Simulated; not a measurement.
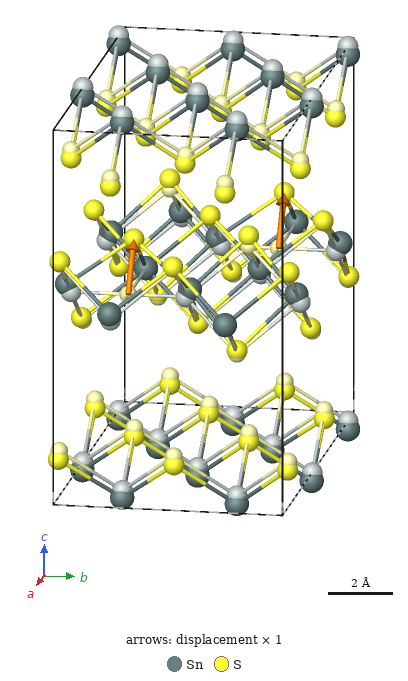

This is a relaxation of a defect cell of composition Sn8S15 (cell charge +2) (started half-way along a vacancy jump, in the symmetry of that start). The starting structure is drawn faded, the final one solid; orange arrows show the displacements, at their true length.

The picture is a ball-and-stick view of the conventional cell (2 times the calculation's cell) (origin shifted), seen slightly off an axis. Lengths and directions refer to the drawn axes.

Computed with DFT PBEsol, scalar-relativistic, plane waves, PAW. Settings: plane-wave cutoff 420 eV; k-point mesh 6 × 6 × 2; occupations gaussian; smearing width 0.05 eV; no spin polarisation; atoms relaxed in a fixed cell; force threshold 0.02 eV/Å; at most 60 steps.

What did the optimiser do to the structure, and how much energy did it gain?

Answer. The largest move is that of an S atom, 1.83 Å along [−1 0 2]. Largest moves by element: S 1.83 Å, Sn 0.31 Å. The cell stays as it was. Among the contacts that change: S–Sn 3.162 → 4.526 Å, S–Sn 1.826 → 2.532 Å, S–Sn 3.162 → 2.624 Å, S–Sn 2.572 → 2.506 Å. Among the angles between lasting bonds that change: Sn–S–Sn 180.0° → 101.2°, S–Sn–S 135.2° → 93.2°, S–Sn–S 135.2° → 170.4°. The energy falls by 10.484 eV per cell of the calculation in 22 accepted moves (23 points after the start). Largest force component: 20 eV/Å at the start, 0.0072 eV/Å at the end. The line search rejected the trial step at point 17 of the run, counted from 0. The run took 13 min on 4 threads of Intel(R) Xeon(R) 6975P-C (Granite Rapids), on a shared host, peak memory 2.6 GiB.

Limits of the set-up: the periodic images lie only 7.3 Å apart, so the values are limited by the cell's size; the cell is charged, on a uniform background, and energies carry no finite-size correction.
